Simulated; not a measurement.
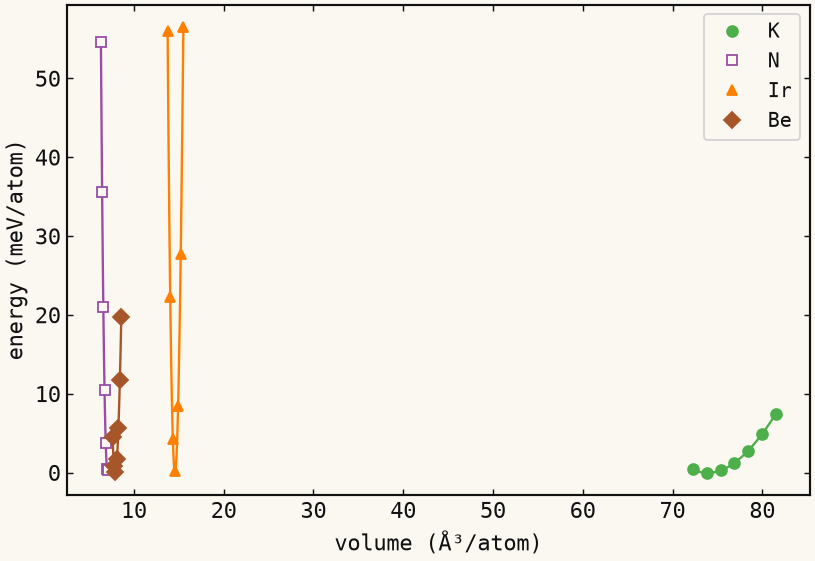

The plot gives the computed energy against volume, with one curve for each element, for Be, Ir, K and N (all in space group P6_3/mmc (No. 194)).

Calculation: plane-wave DFT, no spin polarisation; energies at scaled volumes of the given cell, shape and fractions fixed, counted from the fit's minimum, third-order Birch-Murnaghan fit. Level: PBE.

```json
{"setting": "occupations", "value": "Fermi–Dirac"}
{"setting": "smearing width", "value": "0.05 eV"}
{"setting": "potentials", "value": "built-in PAW"}
{"setting": "wave cutoff", "value": "420 eV"}
{"setting": "density cutoff", "value": "1680 eV"}
```

Settings that differ: K: k mesh 7×7×4; N: k mesh 12×12×11; Ir: k mesh 11×11×6; Be: k mesh 13×13×8.

The numbers behind the figure:

K:
| volume (Å³/atom) | energy (meV/atom) |
| --- | --- |
| 72.28 | 0.41 |
| 73.82 | 0.00 |
| 75.36 | 0.31 |
| 76.90 | 1.26 |
| 78.44 | 2.81 |
| 79.97 | 4.88 |
| 81.51 | 7.44 |

N:
| volume (Å³/atom) | energy (meV/atom) |
| --- | --- |
| 6.3198 | 54.68 |
| 6.4543 | 35.64 |
| 6.5888 | 21.07 |
| 6.7232 | 10.53 |
| 6.8577 | 3.76 |
| 6.9921 | 0.44 |
| 7.1266 | 0.33 |

Ir:
| volume (Å³/atom) | energy (meV/atom) |
| --- | --- |
| 13.75 | 55.99 |
| 14.04 | 22.25 |
| 14.33 | 4.26 |
| 14.63 | 0.22 |
| 14.92 | 8.52 |
| 15.21 | 27.71 |
| 15.50 | 56.52 |

Be:
| volume (Å³/atom) | energy (meV/atom) |
| --- | --- |
| 7.6192 | 4.49 |
| 7.7813 | 0.89 |
| 7.9434 | 0.04 |
| 8.1055 | 1.70 |
| 8.2676 | 5.67 |
| 8.4297 | 11.74 |
| 8.5918 | 19.75 |

Limits of the calculation: the atomic fractions, and in a volume scan the shape, are frozen while scaling, which makes layered, chain and framework solids too stiff.

Time and hardware: 4 timed runs behind this (PBE equation of state; inputs of 2 atoms) took 6.7 to 9.5 s of wall time each, on 1 to 2 threads of various Arm Neoverse and Intel Xeon processors. The hosts were shared with other jobs. The program was a development build.
